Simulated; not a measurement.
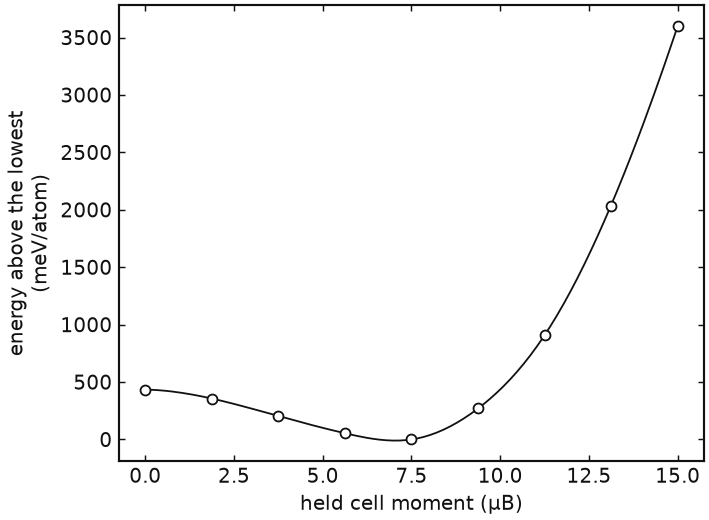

Plotted: energy above the lowest against held cell moment for GaFe₃, space group Pm-3m (No. 221).

The given structure:
```xyz
4
Lattice="3.7010 0.0000 0.0000 0.0000 3.7010 0.0000 0.0000 0.0000 3.7010" Properties=species:S:1:pos:R:3 pbc="T T T"
Ga    0.0000    0.0000    0.0000
Fe    0.0000    1.8505    1.8505
Fe    1.8505    0.0000    1.8505
Fe    1.8505    1.8505    0.0000
```

Calculation: fixed-spin-moment curve at fixed atoms: the total collinear moment of the cell is held, energies count from the lowest point of the curve, pressure is positive in compression; plane-wave DFT of a periodic cell. Level: PBE, collinear spin.

- cell charge: 0 e
- exact exchange fraction: 0
- potentials: PAW default
- wave cutoff: 420 eV
- k mesh: 12x12x12
- occupation rule: Gaussian
- occupation width: 0.1 eV

From this curve and the settings, what does the calculation give for the pressure and largest site moment at the same points?

The pressure rises from −19.7 GPa at held cell moment 0.00 μB to 70.2 GPa at 15.00 μB, and changes sign near 8.1 μB. The largest site moment rises from 0.000 μB at held cell moment 0.00 μB to 4.212 μB at 15.00 μB.

```
held cell moment (μB)  pressure (GPa)  largest site moment (μB)
                 0.00           -19.7                     0.000
                 1.88           -17.9                     0.680
                 3.75           -15.5                     1.327
                 5.62           -11.2                     1.957
                 7.50            -3.7                     2.552
                 9.38             7.9                     3.033
                11.25            23.7                     3.444
                13.12            44.9                     3.840
                15.00            70.2                     4.212
```

Keep in mind: one run started without moments.

Run times: 9 timed runs behind this (PBE single point; inputs of 4 atoms) took 12 to 39 s of wall time each (median 32 s), on one thread of Arm Neoverse V1. Launch command: `dft run input.yaml --threads 1 --pin off --max-ram 2560MiB --backend cpu --events-out ev --progress --plain --runs-dir out`. The hosts were shared with other jobs. The program was a development build.
